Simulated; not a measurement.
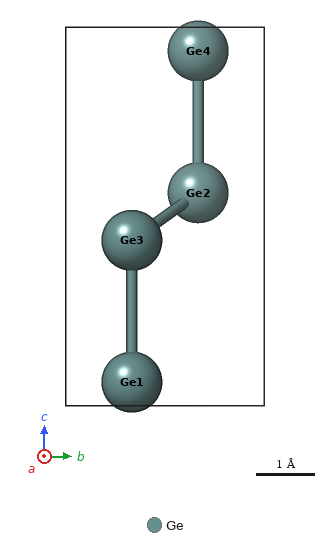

*The starting structure (ball-and-stick view of the cell of the calculation, along the a axis; atoms are numbered from 1 in the order of the input). An atom can appear more than once, as a periodic image.*

Near neighbours in the periodic cell (some may lie outside the picture): Ge has 4 Ge at 2.45 to 2.47 Å.

**Run report: Ge, geometry relaxation**

System: Ge (P6₃/mmc, 4 atoms in the cell).
Method: DFT PBEsol, scalar-relativistic, plane waves, PAW, no spin polarisation.

The structure derives from a Materials Project entry. Figures and captions count atoms from 1; the log counts them from 0 in places.

The program's output
```
Engine: dft, aarch64-unknown-linux-gnu
Pseudopotentials: kind: paw
Pseudopotential: Ge, paw, valence charge 14, recommended cutoff 420 eV (normal), Ge.paw
Functional definition: PBEsol
  exchange = pbesol_x
  correlation = pbesol_c
Crystal: 4 atoms, lattice volume = 91.333 Å³
Basis set: ecut = 420 eV, 1763 PW (Γ), exchange–correlation on 54×54×90 points (8 copies of the dense FFT grid, shifted against one another)
Bands: 34, of which v1, the nominal top of the filled ones, is band 28 counted from 1 (27 counted from 0)
Symmetry: 24 space group operations
Space group: P63/mmc (ITA 194), of the structure as read, at distance tolerance 4.5e-5 Å
k-points: 76 of 864
Non-local potential: Ge, projectors of the file, l = 0: 2, l = 1: 2, l = 2: 3, l = 3: 1
PAW form: soft (Blöchl's): semilocal exchange-correlation on the pseudo side does not see the compensation charge
PAW frozen core: Ge, regenerated for the run's functional, and the local potential with it (the file was generated under x = pbe(κ = 0.804, μ = 0.2195149727645171), c = pbe(β = 0.06672455060314922))
PAW one-centre angular grid: Ge, 590 points (default); XC on 64 Gauss nodes
Initial density: superposition of atomic densities (neutral atoms: chi_scale 0, normalization atom), corrected by the library's trained network
Initial wavefunctions: pseudopotential atomic-orbital guess
Functional: x = pbesol(κ = 0.804, μ = 0.12345679012345678), c = pbesol(β = 0.046)
SCF iter   1: F=—  HF=-17013.926160 eV  |F-HF|=—  |Δ(HF+E_count)|=         —  Δρ=2.40e-3  dr2=6.09e-3  ethr=1.77e-3  ⟨swp⟩=6.4  Hψ=9577  notcnv=0
preconditioner: auto → LDOS  [metal: Δε(μ)=0.007 eV  Ē_g=22.478 eV  σ=0.010 eV  W_gap=0.37  n_scr=22 (ndim 8)  ℏωp=29.1 eV  f_vac=0.070  D(μ)=0.74/eV (n_scr^D=2)  β→1.0]
SCF iter   2: F=—  HF=-17013.923332 eV  |F-HF|=—  |Δ(HF+E_count)|=   2.83e-3  Δρ=8.27e-4  dr2=8.38e-4  ethr=1.09e-5  ⟨swp⟩=2.9  Hψ=5899  notcnv=0  defer=108
SCF iter   3: F=—  HF=-17013.922908 eV  |F-HF|=—  |Δ(HF+E_count)|=   4.24e-4  Δρ=4.11e-4  dr2=7.84e-5  ethr=1.50e-6  ⟨swp⟩=2.0  Hψ=4952  notcnv=0  defer=108
SCF iter   4: F=—  HF=-17013.922829 eV  |F-HF|=—  |Δ(HF+E_count)|=   7.97e-5  Δρ=6.36e-5  dr2=3.32e-6  ethr=1.40e-7  ⟨swp⟩=2.0  Hψ=4605  notcnv=0  defer=108
SCF iter   5: F=—  HF=-17013.922763 eV  |F-HF|=—  |Δ(HF+E_count)|=   6.56e-5  Δρ=1.58e-5  dr2=2.02e-7  ethr=5.92e-9  ⟨swp⟩=2.2  Hψ=4459  notcnv=0  defer=108
SCF iter   6: F=-17013.922763 eV  HF=-17013.922763 eV  |F-HF|=1.30e-8  |Δ(HF+E_count)|=   1.86e-8  Δρ=3.26e-6  dr2=5.53e-9  ethr=1.79e-10  ⟨swp⟩=10.9  Hψ=15756  notcnv=0
SCF 1 converged in 6 iterations: F = -17013.922763 eV  dr2 = 5.53e-9
  greatest PAW one-centre occupation: 0.998 electrons in one spin orbital (limit 2), on the Ge atom at site 3 (counted from 0), in its partial waves of l = 2
relax step   1: F+E_penalty+E_count = -17013.92276296 eV  Δ(F+E_penalty+E_count) = +0.000e0 eV  max|allowed force component| = 2.134e-4 eV/Å  Δτ_max = 0.0000 Å  P = -0.047 GPa  Ω = 91.333 Å³  (6 SCF iters, dr2 threshold 1.00e-7 eV, accepted)
Crystal: 4 atoms, lattice volume = 91.280 Å³
Basis set: ecut = 420 eV, 1787 PW (Γ), exchange–correlation on 54×54×90 points (8 copies of the dense FFT grid, shifted against one another)
Initial density: handed on by an earlier stage of this run
Initial wavefunctions: those handed on with the density
iter 1 solved again at ethr=9.10e-9 eV; its pass at ethr=3.10e-3 eV (dr2=5.10e-6 eV) is discarded
SCF iter   1: F=—  HF=-17013.922862 eV  |F-HF|=—  |Δ(HF+E_count)|=         —  Δρ=9.27e-5  dr2=6.78e-6  ethr=9.10e-9  ⟨swp⟩=3.4  Hψ=14059  notcnv=0
preconditioner: auto → LDOS  [insulator: Δε(μ)=0.160 eV  Ē_g=22.533 eV  σ=0.010 eV  W_gap=0.57  n_scr=22 (ndim 8)  ℏωp=29.1 eV  f_vac=0.065  D(μ)=0.77/eV (n_scr^D=2)  ε∞_Penn≈2.7  β→1.0]
SCF iter   2: F=—  HF=-17013.922795 eV  |F-HF|=—  |Δ(HF+E_count)|=   6.69e-5  Δρ=3.25e-5  dr2=1.76e-6  ethr=9.10e-9  ⟨swp⟩=2.3  Hψ=4620  notcnv=0
SCF iter   3: F=—  HF=-17013.922795 eV  |F-HF|=—  |Δ(HF+E_count)|=   7.70e-7  Δρ=6.32e-6  dr2=4.45e-8  ethr=3.14e-9  ⟨swp⟩=2.0  Hψ=4572  notcnv=0
SCF iter   4: F=-17013.922795 eV  HF=-17013.922795 eV  |F-HF|=9.28e-10  |Δ(HF+E_count)|=   1.53e-8  Δρ=8.57e-7  dr2=5.70e-10  ethr=7.05e-11  ⟨swp⟩=7.3  Hψ=14406  notcnv=0
SCF 2 converged in 4 iterations: F = -17013.922795 eV  dr2 = 5.70e-10
relax step   2: F+E_penalty+E_count = -17013.92279456 eV  Δ(F+E_penalty+E_count) = -3.160e-5 eV  max|allowed force component| = 4.447e-3 eV/Å  Δτ_max = 0.0008 Å  P = -0.020 GPa  Ω = 91.280 Å³  energy of the carried Pulay correction = +8.197e-6 eV  (4 SCF iters, dr2 threshold 3.95e-8 eV, accepted)
Initial wavefunctions: pseudopotential atomic-orbital guess (no wavefunctions were taken with the density)
iter 1 solved again at ethr=2.97e-7 eV; its pass at ethr=3.10e-3 eV (dr2=1.66e-4 eV) is discarded
SCF iter   1: F=—  HF=-17013.922060 eV  |F-HF|=—  |Δ(HF+E_count)|=         —  Δρ=4.01e-4  dr2=3.09e-6  ethr=2.97e-7  ⟨swp⟩=3.0  Hψ=15439  notcnv=0
preconditioner: auto → LDOS  [insulator: Δε(μ)=0.159 eV  Ē_g=22.533 eV  σ=0.010 eV  W_gap=0.54  n_scr=22 (ndim 8)  ℏωp=29.1 eV  f_vac=0.065  D(μ)=0.77/eV (n_scr^D=2)  ε∞_Penn≈2.7  β→1.0]
SCF iter   2: F=—  HF=-17013.922787 eV  |F-HF|=—  |Δ(HF+E_count)|=   7.27e-4  Δρ=6.91e-6  dr2=9.36e-8  ethr=5.51e-9  ⟨swp⟩=2.0  Hψ=3159  notcnv=0
SCF iter   3: F=—  HF=-17013.922787 eV  |F-HF|=—  |Δ(HF+E_count)|=   1.59e-8  Δρ=1.43e-6  dr2=1.91e-9  ethr=1.67e-10  ⟨swp⟩=2.0  Hψ=3193  notcnv=0
SCF iter   4: F=—  HF=-17013.922787 eV  |F-HF|=—  |Δ(HF+E_count)|=  8.04e-10  Δρ=5.73e-7  dr2=2.30e-10  ethr=3.41e-12  ⟨swp⟩=2.0  Hψ=4713  notcnv=0
SCF iter   5: F=-17013.922787 eV  HF=-17013.922787 eV  |F-HF|=2.18e-11  |Δ(HF+E_count)|=  2.29e-10  Δρ=1.17e-7  dr2=8.26e-12  ethr=1.00e-12  ⟨swp⟩=5.4  Hψ=11460  notcnv=0
SCF 3 converged in 5 iterations: F = -17013.922787 eV  dr2 = 8.26e-12
relax step   3: F+E_penalty+E_count = -17013.92278709 eV  Δ(F+E_penalty+E_count) = +7.467e-6 eV  max|allowed force component| = 4.450e-3 eV/Å  Δτ_max = 0.0000 Å  P = -0.021 GPa  Ω = 91.280 Å³  stress off target by 3.35e-2 GPa  SCF on the basis re-selected at this cell (its energy is not comparable with the rows above)  (5 SCF iters)
```

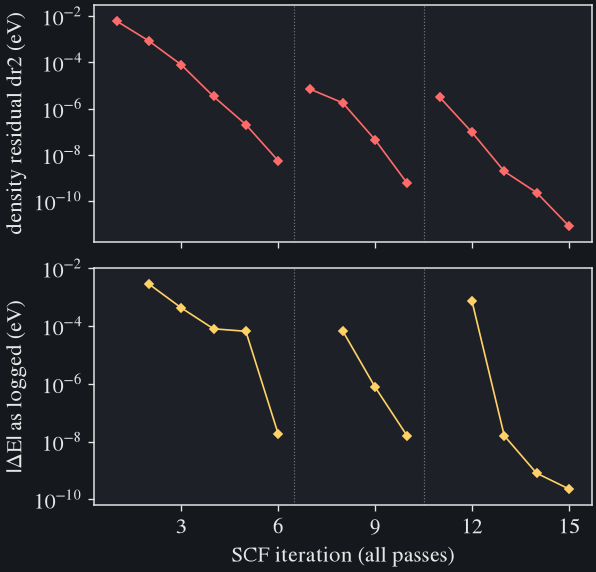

*Convergence of the self-consistent field: density residual dr2 and size of the energy change against the SCF iteration. The dotted lines part the SCF passes of the relaxation: geometry steps, rejected trials and re-solves on a re-selected basis.*

The passes take 6, 4 and 5 iterations.

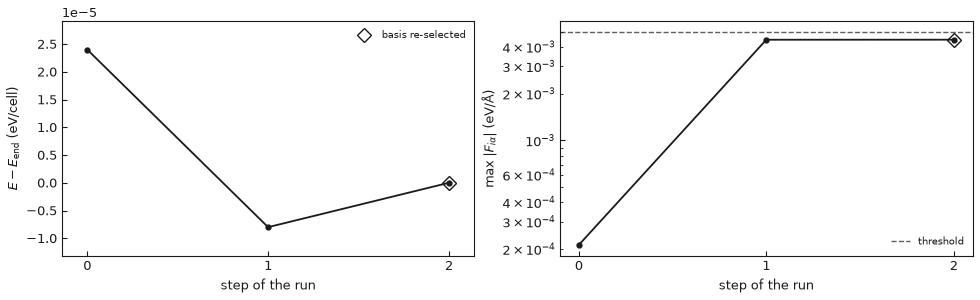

*Progress of the relaxation, step by step (the first geometry is step 0 here and step 1 in the log).*

The energy falls by next to nothing (0.0 meV per cell of the calculation) in 1 geometry step. Largest force component: 0.00021 eV/Å at the start, 0.0044 eV/Å at the end. Pressure: −0.05 GPa at the start and −0.02 GPa at the end. No atom moves by more than 0.005 Å relative to the cell. Cell: a = b 3.998 → 3.999 Å (0.0 %), c 6.599 → 6.592 Å (−0.1 %). Volume −0.1 %. The space group stays P6_3/mmc (No. 194). A last SCF at the same geometry on a re-selected plane-wave basis shifts the energy by +0.0 meV per cell of the calculation. (Atoms are counted from 1 in the order of the input.)

```
basis re-selected at this cell: Δ(F+E_penalty+E_count) = +7.467e-6 eV, ΔP = -0.000 GPa vs the last step (what re-selecting the basis moved, of the pressure what is left beyond the Pulay correction that the steps carried, after the strain that the cell walked since its last selection, with what the two solves' SCF thresholds leave and, on support functions, any second-order correction that the steps lacked; it is no measure of the basis error at this ecutwfc). This SCF's stress stands 3.35e-2 GPa from its target on what of the cell is left free (relax.cell.stress_tol is 5.00e-2 GPa) and its largest allowed force component is 4.45e-3 eV/Å (relax.f_tol is 5.00e-3 eV/Å): within both
SCF converged after 5 iterations
Free energy (F): -17013.922787 eV
Harris-Foulkes:  -17013.922787 eV  (|F-HF|=2.18e-11)
Internal energy: -17013.922749 eV  (E = F + TS)
E sigma→0 (E₀):  -17013.922768 eV
Entropy (-TS):   -0.000038 eV (-0.010 meV/atom)
Fermi energy:    8.346308 eV
--- Per-component energies (eV) ---
  E_band       = -610.248252
  E_kinetic    = 446.069340
  E_local      = -9925.891073  (includes V_loc(G=0)·N_el)
  E_nonlocal   = 1680.725662
  E_hartree    = 4350.626963
  E_xc         = -299.770826
  E_vxc        = -258.805367  (∫ρ·V_xc dr)
  E_paw        = -7916.690875  (= ΣΔE_a)
  E_vpaw       = -1253.601883  (= ΣTr[D̂ρ^β])
  E_aug_tail   = 0.001302  (compensation charges beyond the density's cutoff)
  E_ewald      = -5352.664986
  E_core_change = 3.671745  (= ΣΔE_core)
  E_smearing   = -0.000038  (= −TS)
  E_closure    = 0.000000  (closes the sum)
  Σ components = -17013.922787   (vs F -17013.922787, Δ=0.00e0)
--- Forces (eV/Å), atoms counted from 1 ---
  atom   1  Ge     0.00000000     0.00000000     0.00444974
  atom   2  Ge     0.00000000    -0.00000000     0.00444974
  atom   3  Ge    -0.00000000     0.00000000    -0.00444974
  atom   4  Ge     0.00000000    -0.00000000    -0.00444974
  max |Σ_I F_I| component: 4.63e-17 eV/Å
--- Stress (GPa, compression-positive) ---
       -0.033529       0.000000       0.000000
        0.000000      -0.033529       0.000000
        0.000000       0.000000       0.005122
  P = ⅓ Tr σ = -0.0206 GPa (-0.206 kbar)
--- Band table (eV; the first three rows and the last of 76) ---
  k-point 0: bands = ["-16.5027", "-16.5027", "-16.4652", "-16.4646", "-16.4646", "-16.4512", "-16.4392", "-16.4392", "-16.3869", "-16.3869", "-16.2628", "-16.2628", "-16.2494", "-16.2325", "-16.2297", "-16.2297", "-16.2113", "-16.2113", "-16.1819", "-16.1819", "-4.4116", "-2.3579", "0.7534", "6.8965", "6.8965", "8.2284", "8.2372", "8.3456", "8.5045", "8.5045", "10.6190", "10.6190", "11.1185", "12.9138"]
  k-point 1: bands = ["-16.5008", "-16.5008", "-16.4690", "-16.4690", "-16.4640", "-16.4518", "-16.4344", "-16.4344", "-16.3904", "-16.3904", "-16.2602", "-16.2602", "-16.2486", "-16.2340", "-16.2319", "-16.2319", "-16.2088", "-16.2088", "-16.1836", "-16.1836", "-4.3277", "-2.6255", "1.1904", "6.6891", "6.9704", "6.9704", "8.3188", "8.3258", "8.3258", "9.5252", "10.7972", "10.7972", "11.2012", "12.7182"]
  k-point 2: bands = ["-16.4954", "-16.4954", "-16.4779", "-16.4779", "-16.4607", "-16.4537", "-16.4240", "-16.4240", "-16.3997", "-16.3997", "-16.2534", "-16.2534", "-16.2462", "-16.2377", "-16.2375", "-16.2375", "-16.2027", "-16.2027", "-16.1884", "-16.1884", "-4.0792", "-3.1600", "2.2280", "5.0824", "7.1863", "7.1863", "7.9353", "7.9353", "8.5860", "9.4991", "11.2111", "11.2111", "12.2586", "12.2586"]
  k-point 75: bands = ["-16.5189", "-16.5189", "-16.4956", "-16.4956", "-16.4297", "-16.4297", "-16.3652", "-16.3652", "-16.3415", "-16.3415", "-16.3245", "-16.3245", "-16.2887", "-16.2887", "-16.2579", "-16.2579", "-16.1842", "-16.1842", "-16.1591", "-16.1591", "-1.3023", "-1.3023", "0.2104", "0.2104", "4.0728", "4.0728", "6.3678", "6.3678", "9.5905", "9.5905", "12.4406", "12.4406", "14.1285", "14.1285"]
--- Relaxed structure (2 steps of the walk, 2 accepted, 1 SCFs on fresh bases) ---
  F+E_penalty+E_count = -17013.92278709 eV   max|allowed force component| = 4.450e-3 eV/Å   (the final SCF, on the basis selected at the relaxed cell)
  cell:  # Å, volume = 91.2802 Å³
    - [3.998640961579016, 2.8875122923540885e-11, 0.0]
    - [-1.9993204808145144, 3.462924653326026, 0.0]
    - [0.0, 0.0, 6.592060895427188]
  atoms:
    - { symbol: Ge, position: [0.6666666666666666, 0.3333333333333333, 0.0627779678881757] }
    - { symbol: Ge, position: [0.33333333333333326, 0.6666666666666665, 0.5627779678881757] }
    - { symbol: Ge, position: [0.6666666666666666, 0.3333333333333333, 0.43722203211182425] }
    - { symbol: Ge, position: [0.33333333333333326, 0.6666666666666665, 0.9372220321118243] }
```

Trajectory as extended XYZ (Å, eV, eV/Å), 3 frames, from step=1 to step=3
```
4
Lattice="3.9976 0.0000 0.0000 -1.9988 3.4620 0.0000 0.0000 0.0000 6.5994" Properties=species:S:1:pos:R:3:forces:R:3 step=1 energy=-17013.92276 pressure_GPa=-0.05
Ge    1.9988    1.1540    0.4151    0.0000   0.0000   0.0002
Ge    0.0000    2.3080    3.7148    0.0000   0.0000   0.0002
Ge    1.9988    1.1540    2.8846    0.0000   0.0000  -0.0002
Ge    0.0000    2.3080    6.1843    0.0000   0.0000  -0.0002
4
Lattice="3.9986 0.0000 0.0000 -1.9993 3.4629 0.0000 0.0000 0.0000 6.5921" Properties=species:S:1:pos:R:3:forces:R:3 step=2 energy=-17013.92279 pressure_GPa=-0.02
Ge    1.9993    1.1543    0.4138    0.0000   0.0000   0.0044
Ge    0.0000    2.3086    3.7099    0.0000   0.0000   0.0044
Ge    1.9993    1.1543    2.8822    0.0000   0.0000  -0.0044
Ge    0.0000    2.3086    6.1782    0.0000   0.0000  -0.0044
4
Lattice="3.9986 0.0000 0.0000 -1.9993 3.4629 0.0000 0.0000 0.0000 6.5921" Properties=species:S:1:pos:R:3:forces:R:3 step=3 energy=-17013.92279 pressure_GPa=-0.02
Ge    1.9993    1.1543    0.4138    0.0000   0.0000   0.0044
Ge    0.0000    2.3086    3.7099    0.0000   0.0000   0.0044
Ge    1.9993    1.1543    2.8822    0.0000   0.0000  -0.0044
Ge    0.0000    2.3086    6.1782    0.0000   0.0000  -0.0044
```

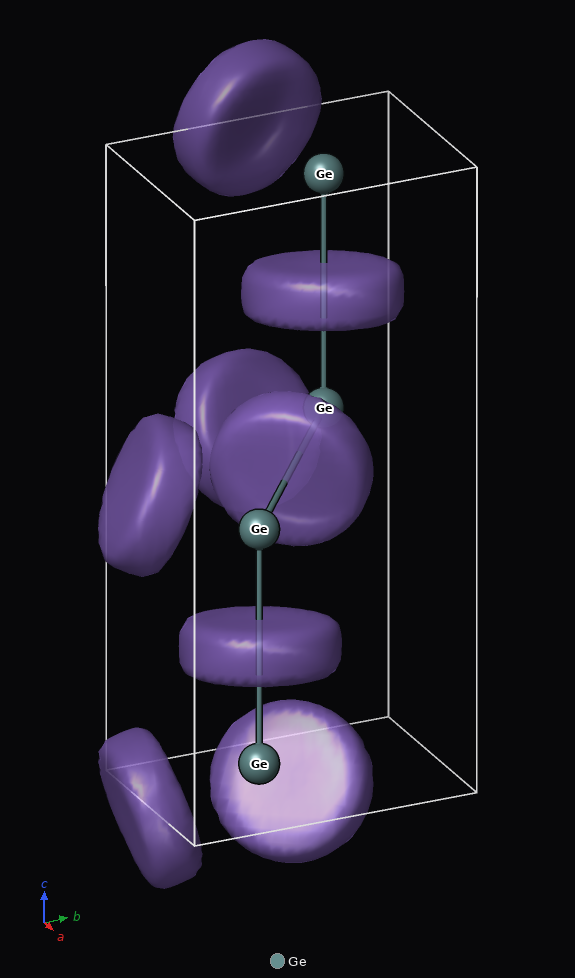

*Isosurface of the ELF at 0.55 (purple), seen slightly off an axis. Only the valence region is drawn (cores and ρ < 0.01 e/Å³ removed). Sticks mark near contacts. The outline is the cell set on symmetry axes.*

Along the contacts the grid gives the following. The plotted fields are those of the smooth pseudo-waves, so they aren't physical inside the PAW spheres.

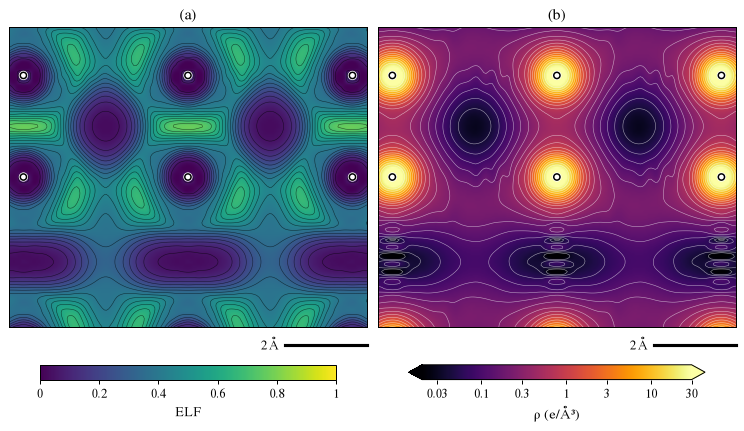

*(a) electron localisation function; (b) valence pseudo-density on the (010) plane of the conventional cell. Circles mark the nuclei in the plane (Ge).*

The density dies away to nearly zero in the voids.

This output came from the following input.

The input
```yaml
crystal:
  lattice:
    - [3.9975858431, 0.0, 0.0]
    - [-1.9987929216, 3.462010894, 0.0]
    - [0.0, 0.0, 6.59937795]
  atoms:
    - { symbol: Ge, position: [0.66666667, 0.33333333, 0.06290125] }
    - { symbol: Ge, position: [0.33333333, 0.66666667, 0.56290125] }
    - { symbol: Ge, position: [0.66666667, 0.33333333, 0.43709875] }
    - { symbol: Ge, position: [0.33333333, 0.66666667, 0.93709875] }
basis:
  ecutwfc: 420
kpoints:
  mp_grid: { grid: [12, 12, 6] }
hamiltonian:
  xc: pbesol
scf:
  occupations: { method: gaussian, width: 0.01 }
output:
  forces: true
  stress: true
  eigenvalues: true
  write_density: true
  write_potential: true
  elf: true
  volumetric_format: npy
relax:
  adjacent_minimum: "off"
  f_tol: 0.005
  max_steps: 80
  cell: { stress_tol: 0.05 }
```

Command:
```bash
dft run input.yaml --threads 2 --pin off --max-ram 5120MiB --backend cpu --events-out ev --progress --plain --runs-dir out
```

Key numbers

```csv
quantity,value
outcome,converged
space group (tolerance 0.01 Å),P6₃/mmc (194)
electrons treated,56
free energy,−17013.9228 eV
Fermi energy,8.346 eV
gap on the k-point mesh,none (metallic)
pressure,−0.02 GPa
final volume,91.28 Å³
largest force (length of the vector) at the end,0.004 eV/Å
final cell,"a = 3.999 Å, b = 3.999 Å, c = 6.592 Å, α = 90.00°, β = 90.00°, γ = 120.00°"
hardware,"2 threads of Arm Neoverse V2, 24 GiB of memory available, shared host"
wall time,16 s (CPU time 31 s)
peak memory,0.48 GiB
```
